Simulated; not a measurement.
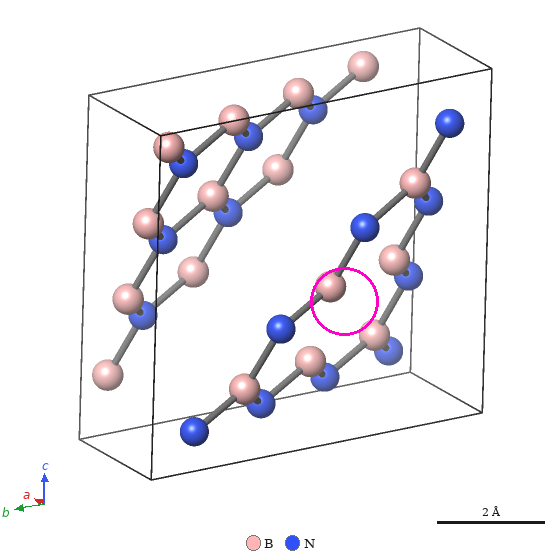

Crystal structure, ball-and-stick style, seen from a general direction. Thin lines show the supercell, with boundary atoms drawn in all their periodic places. The host is BN, in a cell of 32 sites, and the cell carries a charge of +2. A ring marks the defect's site.

### What defect is present?

A nitrogen vacancy. Around the empty site lie three B at about 1.4 Å.

Level of theory: DFT PBE+D3(BJ), scalar-relativistic, plane waves, PAW. Settings were plane waves up to 420 eV, k-point mesh 2×2×2, Gaussian smearing of 0.01 eV, collinear spins.

### Does the defect leave unpaired spin?

Yes, a net moment of 1.0 μB per cell in this solution, though bands are partly filled on the k-mesh, so it needn't be a moment of the defect.

The atoms were relaxed in the host's cell with the program, DFT PBE+D3(BJ), scalar-relativistic, plane waves, PAW.

The PBE+D3(BJ) relaxation behind this (31 atoms in its input) took 32 s of wall time on 4 threads of AMD EPYC 7R43 (Zen 3), with a peak memory of 0.89 GiB. The machine was shared, and the program was a development build.
